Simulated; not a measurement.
# TiSi31 (cell charge −1, with a compensating background) (cell with a defect): what the fields show

```
Ti Si
1.0
    -5.43383    5.43383   -5.43383
     5.43383   -5.43383   -5.43383
    -5.43383   -5.43383    5.43383
Ti Si
1 31
Direct
  0.00039 0.49983 0.74989
  0.74802 0.49978 0.00167
  0.50035 0.49988 0.25000
  0.25197 0.24748 0.74986
  0.25187 0.49978 0.49772
  0.00025 0.24760 0.00156
  0.74848 0.24790 0.24591
  0.50035 0.99967 0.74981
  0.49636 0.24802 0.49814
  0.25248 0.00378 0.00211
  0.00030 0.99975 0.24987
  0.74810 0.75121 0.74984
  0.74863 0.99598 0.49827
  0.50403 0.75186 0.00202
  0.25238 0.75178 0.25362
  0.00027 0.75145 0.49775
  0.26284 0.76251 0.01247
  0.00031 0.75117 0.24890
  0.74891 0.74741 0.49857
  0.49915 0.49972 0.00133
  0.49928 0.75108 0.74988
  0.25168 0.49969 0.24885
  0.00007 0.49964 0.48715
  0.74880 0.24831 0.99742
  0.73771 0.49952 0.74995
  0.50133 0.25232 0.25095
  0.24784 0.24838 0.49846
  0.00016 0.99868 0.00120
  0.00037 0.23725 0.74994
  0.75269 0.00067 0.25090
  0.50120 0.00069 0.50219
  0.25179 0.99867 0.74988
```

Spin-polarised.

The calculation used DFT PBEsol, scalar-relativistic, plane waves, PAW.

Core electrons are frozen (PAW), and the valence fields are smoothed inside the atomic spheres.

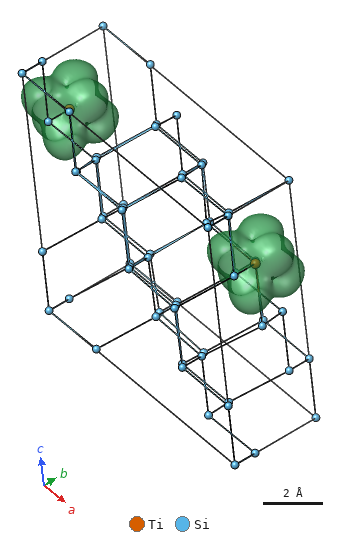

Figure 1. Isosurfaces of the spin density at +0.008 (green) and −0.008 e/Å³ (red), seen slightly off an axis. Sticks mark near contacts.

Question: Describe the spin distribution.

Answer: The largest spin moments sit on Ti: +0.4 μB in one cell of 32 atoms: with much of the spin spread outside that site. The cell of the calculation (32 atoms) carries 0.9 μB of net spin moment. Only one sign reaches the isovalue.

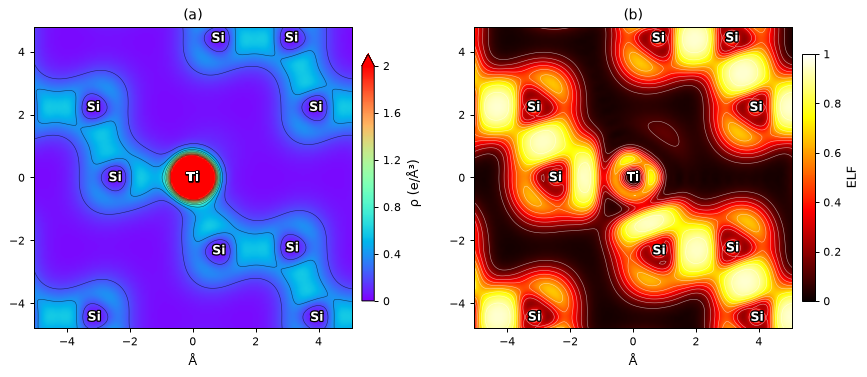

Figure 2. (a) valence electron density; (b) ELF on the (001) plane of the calculation cell.

Question: Interpret the plot.

Answer: The section cuts through Ti and Si sites.
Si–Si (2.34 Å): the density is about 0.56 e/Å³ at the midpoint; the ELF peaks at about 0.95 between the atoms.
Ti–Si (2.47 Å): ρ is about 0.49 e/Å³ halfway; the ELF peaks at about 0.95 in the valence shell of Si, 0.9 Å from its nucleus, and is about 0.75 at the midpoint.
Between the atoms the lowest density in this plane is 0.02 e/Å³.
The features right at Ti lie inside the PAW spheres, where the map follows smoothed inner orbitals and isn't to be read closely.

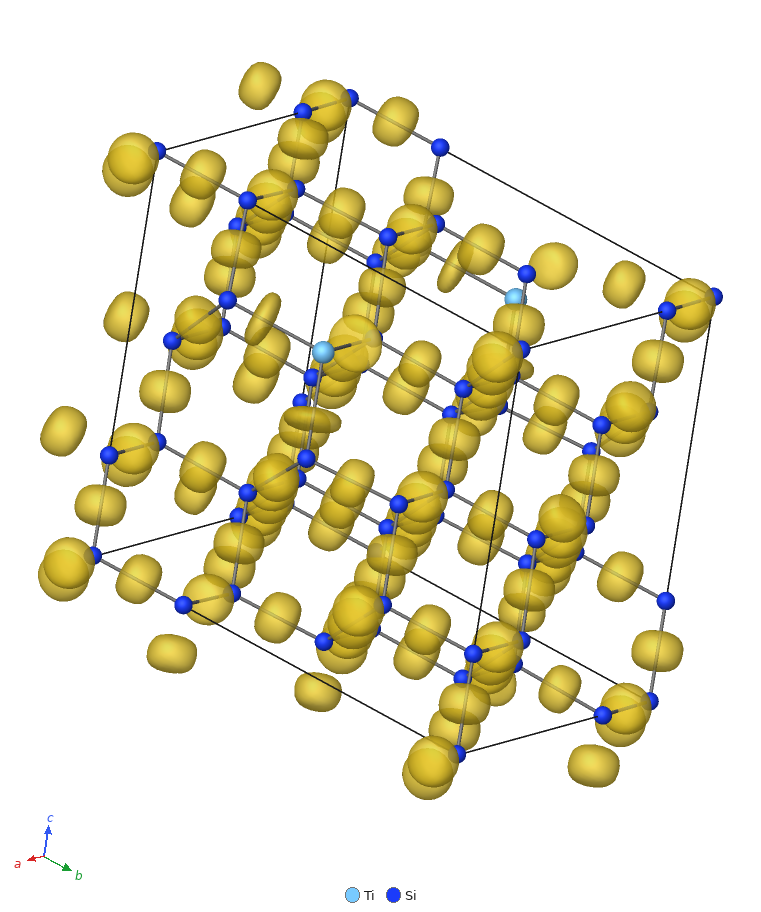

Figure 3. Isosurface of the ELF at 0.85 (yellow), seen slightly off an axis. Core shells and regions of very low density are left out. Sticks mark near contacts.

Question: What do the ELF domains correspond to?

Answer: At this value the surface marks out 60 regions between bonded Si–Si atoms and four lobes of the valence shell of Si pointing towards Ti (polar bonds), counted in one cell of 32 atoms. Regions shared between cells count once.

Question: Does the calculation make it a metal, or give it a gap?

Answer: It is gapless in this calculation (a metal or semimetal).

Time and hardware: the PBEsol relaxation behind this (32 atoms in its input) took 3.6 min of wall time on 4 threads of Arm Neoverse V1, with a peak memory of 2.5 GiB. The command was `dft run input.yaml --threads 4 --pin off --max-ram 10240MiB --backend cpu --events-out ev --progress --plain --runs-dir out`. The host was shared with other jobs. The program was a development build.
